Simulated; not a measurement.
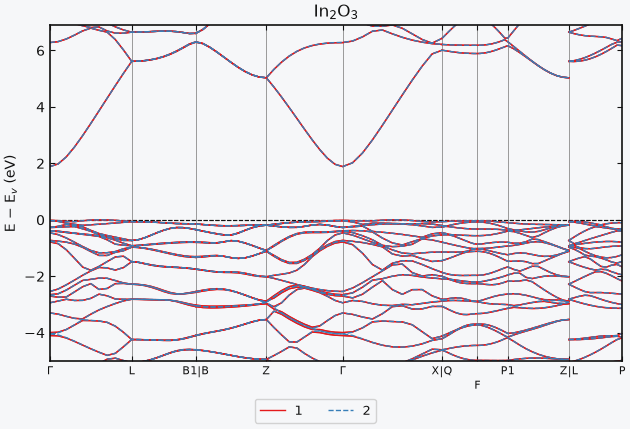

Band structures of corundum-type In₂O₃, space group R-3c, 10 atoms in the primitive cell (a = 5.487 Å, c = 14.510 Å (hexagonal axes)), by two methods on the same cell. Each is counted from its own valence-band top.

**Which curve is which? The methods: r2SCAN, r2SCAN+SOC.**

1 is r2SCAN+SOC; 2 is r2SCAN. r2SCAN+SOC gives a gap of 1.89 eV along the path and r2SCAN gives a gap of 1.88 eV along the path. Spin-orbit coupling splits levels that are degenerate without it.

Settings. r2SCAN+SOC: built-in PAW, spin-orbit coupling, no magnetisation, 6×6×6 k mesh, 500 eV cutoff, Fermi-Dirac smearing of 0.05 eV. r2SCAN: built-in PAW, no spin polarisation, no spin-orbit coupling, 6×6×6 k mesh, 500 eV cutoff, Fermi-Dirac smearing of 0.05 eV.

In reduced coordinates of the cell that was run, L is (0.5, 0, 0), B1 is (0.5, 0.238, −0.238), B is (0.762, 0.5, 0.238), Z is (0.5, 0.5, 0.5), X is (0.369, 0, −0.369), Q is (0.631, 0.369, 0), F is (0.5, 0.5, 0), P1 is (0.631, 0.631, 0.238) and P is (0.762, 0.369, 0.369). Bands are joined in order of energy. The PAW data sets were made with another functional. LDA, GGA and most meta-GGA functionals understate gaps. The usual form of In2O3 is bixbyite.

Wall times with 10 atoms in the input: r2SCAN band structure, 21 s on 4 threads of Arm Neoverse V1; r2SCAN band structure with spin-orbit coupling, 3.7 min on 4 threads of Arm Neoverse V2. The times give a sense of scale, and aren't a controlled comparison. The hosts were shared, so the times are rough. The program was a development build.
